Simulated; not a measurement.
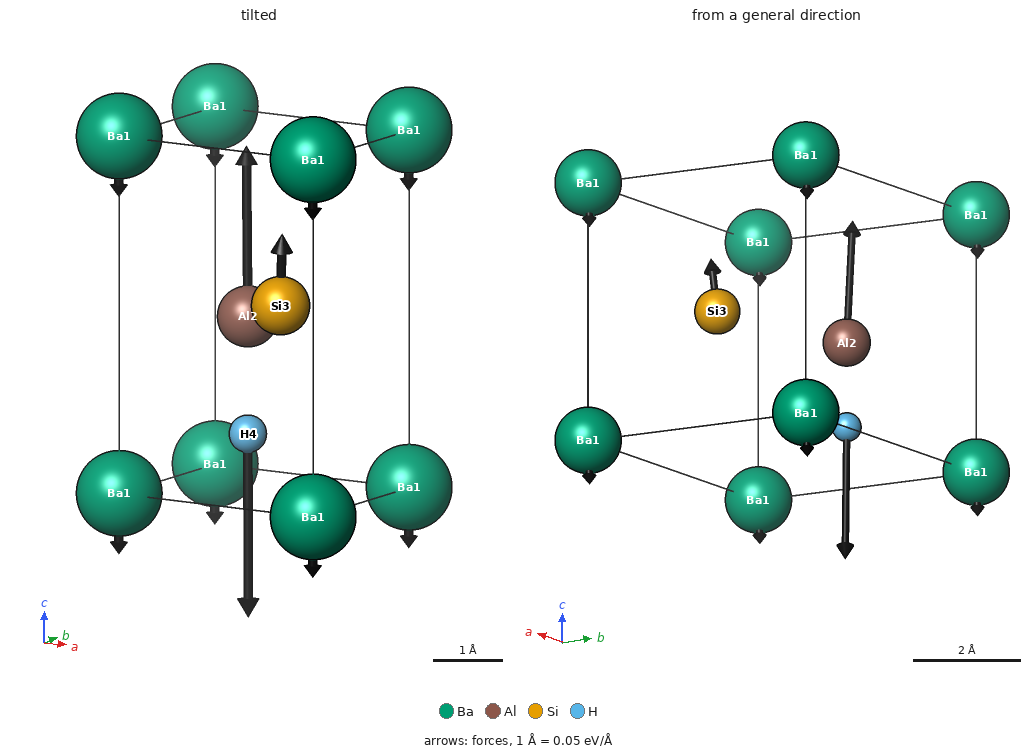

Structure drawing (spheres-only), viewed slightly off an axis and from a general direction. The wireframe shows the cell (the run's own, in a reduced setting). The arrows are the computed forces on the atoms.

System: BaAlSiH. The numbers come from an electronic-structure code, DFT, PBE, plane waves, PAW, using a cutoff energy of 420 eV, k-points about 0.20 Å⁻¹ apart, Fermi-Dirac smearing of 0.02 eV, no spin polarisation.

> Do the forces show a relaxed structure?

No. The atoms still feel forces of up to about 0.12 eV/Å, above a usual threshold of 0.01 to 0.03 eV/Å.

Origin of the cell: a structure listed in the Materials Project. The cell was then strained or its atoms displaced on purpose. A calculation with the program used it as input.

Cost: the PBE single point behind this (4 atoms in its input) needed 17 s on 4 threads of Arm Neoverse N1, with a peak memory of 0.64 GiB. The host was shared, so the time is rough. The program was a development build.
